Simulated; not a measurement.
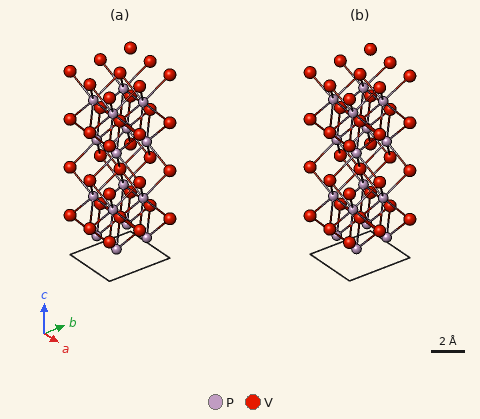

The structure of a slab of composition VP (cut from the P6_3/mmc phase) before (left) and after (right) a relaxation, at one scale.

Style: ball-and-stick. Shown: the 2 × 2 repeat of the cell, outlined in the plane, without the vacuum, from a free direction.

Case: (0 0 1) slab, atoms relaxed. The slab is the (0 0 1) face of VP.

Method: DFT PBE, scalar-relativistic, plane waves, PAW. Settings: plane-wave cutoff 420 eV; k-point mesh 12 × 12 × 1; occupations gaussian; smearing width 0.1 eV; no spin polarisation; dipole correction; atoms relaxed in a fixed cell; force threshold 0.02 eV/Å; at most 60 steps.

Q: Summarise the run.

A: The energy falls by 98.7 meV per cell of the calculation in 3 accepted moves (4 points after the start). Largest force component: 1.2 eV/Å at the start, 0.004 eV/Å at the end. 1 step only repeated the SCF at the same geometry. The atom that moves furthest relative to the layer's centre is a V atom (0.082 Å along the normal (−c)). By element the largest moves are V 0.082 Å, P 0.056 Å. The cell stays as it was. Near-neighbour distances that change, for instance: P–V 2.394 → 2.307 Å, V–V 3.132 → 3.048 Å, P–V 2.394 → 2.357 Å, P–V 2.394 → 2.430 Å. Among the angles between lasting bonds that change: P–V–P 81.9° → 85.7°, V–P–V 81.9° → 85.7°.

Timing: the PBE relaxation behind this (8 atoms in its input) took 70 s of wall time on one thread (processor not recorded). The program was a development build.
